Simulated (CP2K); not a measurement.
## A series of single points on HfOs

System: HfOs (2 atoms in the cell).
Method: Kohn-Sham DFT of a periodic cell, PBE, GTH-PBE with UZH-TZVP basis, no spin polarisation (CP2K 2026.2).

The 6 runs differ only in the geometry, by an even scaling of the cell at fixed fractional positions. The structure derives from an entry of the Crystallography Open Database.

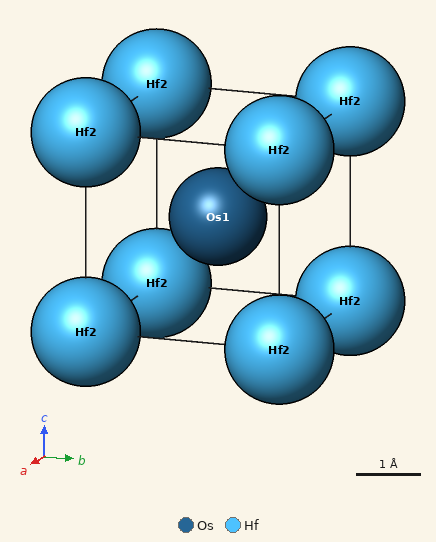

Figure 1. The structure of run 4 (spheres-only view of the cell of the calculation, seen slightly off an axis; atoms are numbered from 1 in the order of the input).

### Input of run 4
```
&GLOBAL
  PROJECT hfos_eos
  RUN_TYPE ENERGY_FORCE
  PRINT_LEVEL LOW
&END GLOBAL
&FORCE_EVAL
  METHOD QS
  STRESS_TENSOR ANALYTICAL
  &DFT
    BASIS_SET_FILE_NAME BASIS_MOLOPT_UZH
    POTENTIAL_FILE_NAME POTENTIAL_UZH
    WFN_RESTART_FILE_NAME previous-RESTART.kp
    &MGRID
      CUTOFF 450
      REL_CUTOFF 60
      NGRIDS 4
    &END MGRID
    &QS
      METHOD GPW
      EPS_DEFAULT 1.0E-10
    &END QS
    &KPOINTS
      SCHEME MONKHORST-PACK 8 8 8
      GAMMA_CENTERED T
      SYMMETRY T
      SYMMETRY_BACKEND SPGLIB
    &END KPOINTS
    &SCF
      SCF_GUESS RESTART
      EPS_SCF 1.0E-6
      MAX_SCF 100
      ADDED_MOS 16
      CHOLESKY OFF
      EPS_EIGVAL 1.0E-7
      &DIAGONALIZATION ON
        ALGORITHM STANDARD
      &END DIAGONALIZATION
      &MIXING ON
        METHOD BROYDEN_MIXING
        ALPHA 0.4
        BETA 1.5
        NBUFFER 8
      &END MIXING
      &SMEAR ON
        METHOD FERMI_DIRAC
        ELECTRONIC_TEMPERATURE [K] 580.226
      &END SMEAR
    &END SCF
    &XC
      &XC_FUNCTIONAL PBE
      &END XC_FUNCTIONAL
    &END XC
    &PRINT
      &KPOINTS ON
      &END KPOINTS
      &MULLIKEN ON
      &END MULLIKEN
      &MO ON
        ENERGIES T
        OCCUPATION_NUMBERS T
        &EACH
          QS_SCF 0
        &END EACH
        ADD_LAST NUMERIC
      &END MO
    &END PRINT
  &END DFT
  &SUBSYS
    &CELL
      A 3.2604509563 0.0000000000 0.0000000000
      B 0.0000000000 3.2604509563 0.0000000000
      C 0.0000000000 0.0000000000 3.2604509563
      PERIODIC XYZ
    &END CELL
    &COORD
      Os  1.6302254782 1.6302254782 1.6302254782
      Hf  0.0000000000 0.0000000000 0.0000000000
    &END COORD
    &KIND Os
      BASIS_SET TZVP-MOLOPT-PBE-GTH-q16
      POTENTIAL GTH-PBE-q16
    &END KIND
    &KIND Hf
      BASIS_SET TZVP-MOLOPT-PBE-GTH-q12
      POTENTIAL GTH-PBE-q12
    &END KIND
    &PRINT
      &ATOMIC_COORDINATES ON
      &END ATOMIC_COORDINATES
      &CELL ON
      &END CELL
    &END PRINT
  &END SUBSYS
  &PRINT
    &FORCES ON
    &END FORCES
    &STRESS_TENSOR ON
    &END STRESS_TENSOR
  &END PRINT
&END FORCE_EVAL
```

Command:
```bash
OMP_NUM_THREADS=1 cp2k.psmp -i hfos_eos.inp -o hfos_eos.out
```

Run 5 differs from it as follows:
```diff
-      A 3.2604509563 0.0000000000 0.0000000000
-      B 0.0000000000 3.2604509563 0.0000000000
-      C 0.0000000000 0.0000000000 3.2604509563
+      A 3.2816233090 0.0000000000 0.0000000000
+      B 0.0000000000 3.2816233090 0.0000000000
+      C 0.0000000000 0.0000000000 3.2816233090
-      Os  1.6302254782 1.6302254782 1.6302254782
+      Os  1.6408116545 1.6408116545 1.6408116545
```

### Results, with one run withheld

| run | volume per atom (Å³) | free energy per atom, from the lowest run given (meV) | pressure (GPa) |
| --- | --- | --- | --- |
| 1 | 15.971 | 67.85 | 19.11 |
| 2 | 16.311 | 33.75 | 13.13 |
| 3 | 16.651 | 11.79 | 7.66 |
| 4 | 17.330 | 0.00 | −1.77 |
| 5 | 17.670 | ? | ? |
| 6 | 18.010 | 24.24 | −9.38 |

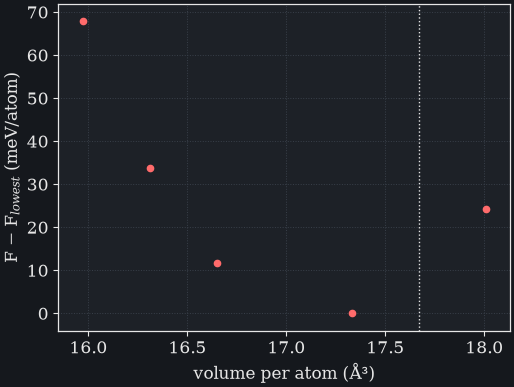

Figure 2. Free energy per atom of the runs given; the dotted line marks run 5.

Fit the runs given and predict run 5.

A cubic polynomial in V^(−2/3) (the Birch–Murnaghan form), fitted to the 5 runs given, misses them by at most 0.02 meV per atom. With x = V^(−2/3) − 0.15228 Å⁻², it reads F = 4.8357 + 5178.9 x + 1.1993e+06 x² + 4.5082e+05 x³ (meV per atom). At run 5 it gives 8.05 meV per atom, and the run itself gives 8.10. The slope of the fit gives a pressure −dF/dV of −5.78 GPa there, and the run prints −5.77 GPa. The fit has its minimum at 17.193 Å³ per atom, where V d²F/dV² gives 223 GPa: the bulk modulus at this level, since symmetry fixes the shape and the positions.

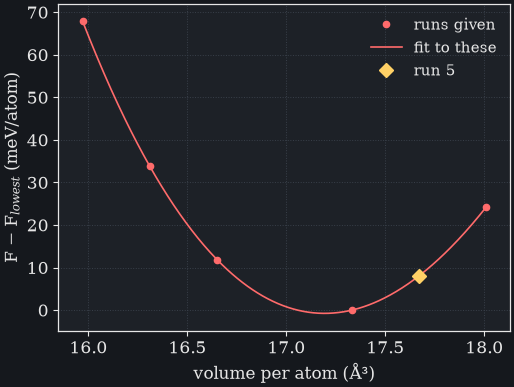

Figure 3. The fit and the withheld run.

### Some lines of the output (run 5)
```
[...]
 CELL| Volume [angstrom^3]:                                            35.339971
 CELL_REF| Volume [angstrom^3]:                                        35.339971
                        Smear method:                                FERMI_DIRAC
  Step     Update method      Time    Convergence         Total energy    Change
  Fermi energy:                                                 0.51025056365710
  Total energy:                                              -140.93245391439564
  Total energy (extrapolated to T->0):                       -140.93240096638141
 MO| E(Fermi):            0.510251 a.u.         13.884624 eV
 MO| Band gap:            0.125451 a.u.          3.413687 eV
 MO| Band gap:            0.118300 a.u.          3.219097 eV
 MO| Band gap:            0.136584 a.u.          3.716652 eV
 MO| Band gap:            0.116602 a.u.          3.172894 eV
 MO| Band gap:            0.094568 a.u.          2.573315 eV
```

Notes: Spin–orbit coupling is left out, which matters for Hf and Os.

Run times: 6 timed runs behind this (PBE single point; inputs of 2 atoms) took 79 s to 2 min of wall time each (median 1.8 min), on one thread of Intel Xeon Platinum 8259CL (Skylake/Cascade Lake). The hosts were shared, so the times are rough.
